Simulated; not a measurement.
System: ZnSe, space group F-43m (No. 216).

Starting cell:
```
CELL_PARAMETERS angstrom
0.00000 2.83380 2.83380
2.83380 0.00000 2.83380
2.83380 2.83380 0.00000
ATOMIC_POSITIONS crystal
Se 0.75000 0.75000 0.75000
Zn 0.00000 0.00000 0.00000
```

Computed with an electronic-structure code: plane-wave DFT, no spin polarisation; elastic constants in Voigt order on the axes of the given cell. Level: LDA.

```tsv
setting	value
k mesh	6×6×6
occupations	fixed
potentials	built-in PAW
wave cutoff	420 eV
density cutoff	1680 eV
program settings	xc grid level 1
```

Predict the Young's modulus as a surface whose radius and colour give its value in each direction.

Over all directions E runs from 54 to 99 GPa, a ratio of 1.84. E is 54 GPa along x, y and z alike, and 99 GPa along the body diagonal x + y + z. The Hill averages are K = 56 GPa and G = 31 GPa; K/G = 1.82.

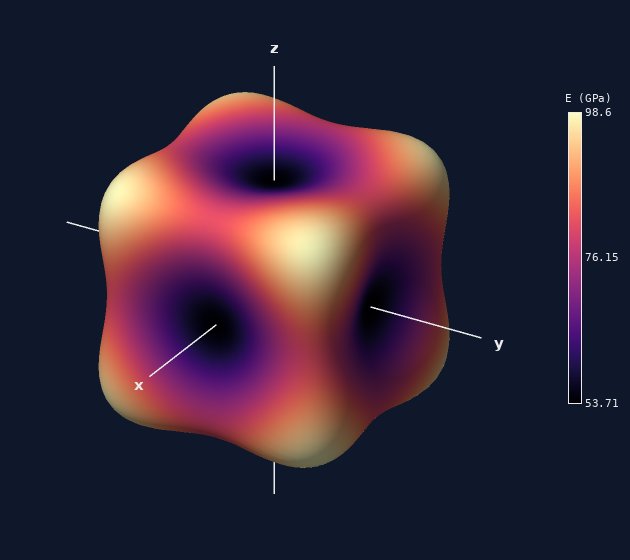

Keep in mind: cell stressed by over 3 GPa.

The LDA elastic-constant run behind this (2 atoms in its input) needed 18 s on 2 threads of Intel Xeon at 2.7 GHz, with a peak memory of 0.4 GiB. The host was shared, so the time is rough. The program was a development build.
